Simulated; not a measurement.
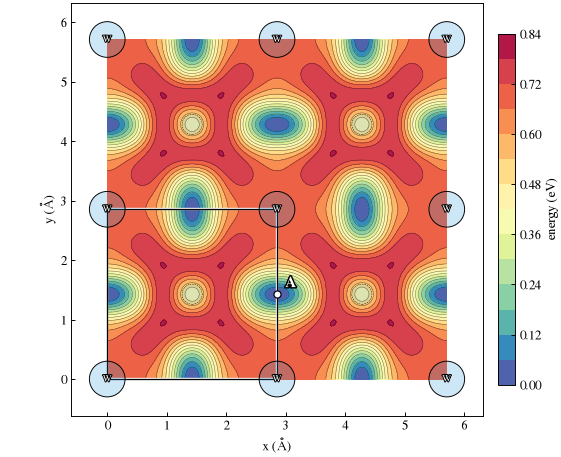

O on a W(100) slab cut from the Fm-3m phase, its upper half relaxed before the scan (3 atoms of substrate and one adsorbate in a 1 × 1 cell). O is moved over the surface cell; relaxed at each place: the height of the adsorbate's atoms; substrate rigid; the origin of the map has the adsorbate above W3. Places are given modulo a cell vector. The map is drawn in real space over the plane of the surface. Grid: 6 × 6 points; 10 points were computed and 26 follow by symmetry. Energies are in eV, from the lowest grid point. With one adsorbate in each 1 × 1 cell, its nearest image is 2.9 Å away, so neighbouring adsorbates interact. The runs have no spin polarisation; a magnetic state may lie lower. These are results of an electronic-structure code, DFT PBE, scalar-relativistic, plane waves, PAW, not measurements. Settings: cutoff 420 eV, k-mesh 9×9×1, gaussian smearing 0.1 eV, no spin polarisation.

In the figure: filled contours, labelled circles for the atoms of the top layer and small ones for the second layer, the outline of one cell of the 2 × 2 shown, the point A. Between grid points the surface is interpolated.

**What is the easiest way out of the well at A, and how high is the barrier?**

The easiest path leads from the well at a bridge site between two W atoms, (0/6, 3/6) of the cell vectors to a well of about the same depth at a bridge site between two W atoms, (3/6, 0/6) of the cell vectors. Its highest point lies about 0.68 eV above the bottom of the first well on the interpolated surface, at (1/6, 0/6) of the cell vectors [nearest 1 W at 1.72 Å]. This is the barrier on the constrained surface; relaxing the other coordinates would change it.

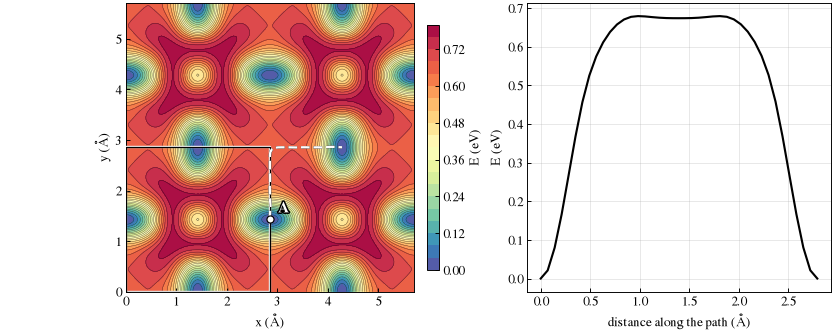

In the figure: filled contours, a line along the lowest path, the outline of one cell of the 2 × 2 shown, the energy along the path at the right. Between grid points the surface is interpolated.

PAW datasets: the set soft_1.

A run of the calculation behind this (4 atoms in its input) took 6.5 min (wall time) on one thread of AMD EPYC 7R43 (Zen 3). Launch command: `dft run input.yaml --threads 1 --pin off --max-ram 3072MiB --backend cpu --events-out ev --progress --plain --runs-dir out`. The host was shared, and the program was a development build.
